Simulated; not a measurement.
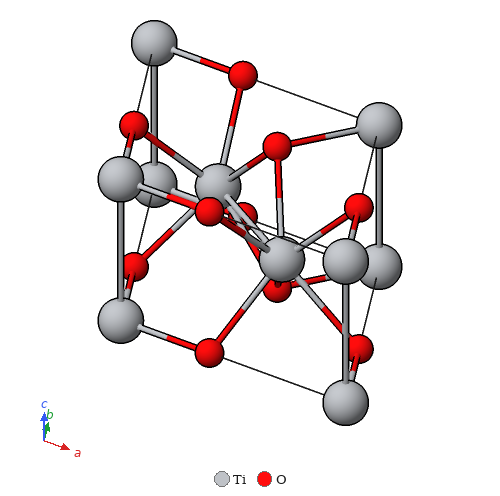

TiO, space group P-62m (No. 189), a = 4.989 Å, b = 4.989 Å, c = 2.873 Å, α = 90.00°, β = 90.00°, γ = 120.00°

| site | Wyckoff | x | y | z |
| --- | --- | --- | --- | --- |
| Ti1 | 2d | 0.6667 | 0.3333 | 0.5000 |
| Ti2 | 1a | 0.0000 | 0.0000 | 0.0000 |
| O | 3f | 0.6057 | 0.6057 | 0.0000 |

Origin: the end point of a relaxation in a fixed cell with DFT PBE, scalar-relativistic, plane waves, PAW.

Question: Compute the Voronoi cell of each site (no radii): faces and volume.

Answer:
| site | faces above 1 % of the sphere | volume (Å³) | solid angle by neighbour (%) |
| --- | --- | --- | --- |
| Ti1 | 9 | 9.92 | O 89 Ti 11 |
| Ti2 | 8 | 12.88 | O 69 Ti 31 |
| O | 12 | 9.74 | Ti 82 O 18 |

Weighted by multiplicity the volumes add up to the cell volume, 61.9 Å³.

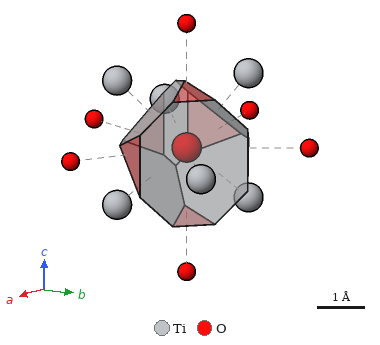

The computed Voronoi cell of O, with the neighbours that bound it.

Cost: the PBE relaxation behind this (6 atoms in its input) took 49 s of wall time on one thread (processor not recorded). The program was a development build.
